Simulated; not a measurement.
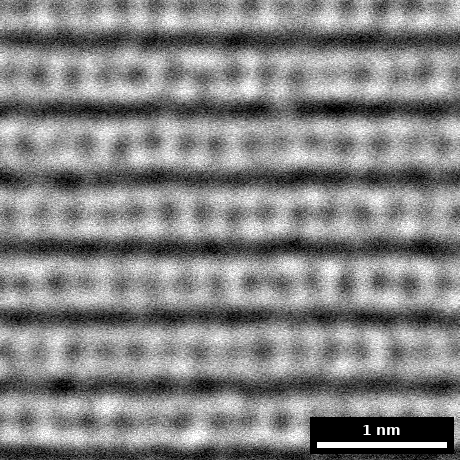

Phase-contrast TEM-like image of KC$_{8}$ (Fddd, No. 70) along [010]. Simulated in the weak-phase-object approximation with neutral-atom potentials: 300 kV, Cs = 1.20 mm, defocus −583 Å (negative is underfocus), defocus spread 20 Å, aperture 0.49 1/Å. Shot noise, a slight drift and the speckle of an amorphous layer were added. Structure: the geometry relaxed with DFT PBE, scalar-relativistic, plane waves, PAW.

Question: Do the atom columns appear dark or bright, and why?

Answer: Dark. With positive Cs and underfocus sin χ is negative over the pass band, so the strongest columns (C) come out darker than the background.

Question: What point resolution do these settings give, and which lattice spacings pass?

Answer: About 2.0 Å (0.66 |Cs|^(1/4) λ^(3/4) with λ = 0.0197 Å). The spacings that carry visible contrast are {004} at 5.38 Å, {008} at 2.69 Å, {202} at 2.42 Å, {206} at 2.04 Å. Columns 1.24 Å apart are closer than that and merge.

The PBE cell relaxation behind this (18 atoms in its input) took 15 min of wall time on one thread of Arm Neoverse V2, with a peak memory of 1.6 GiB. The host was shared with other jobs. The program was a development build.
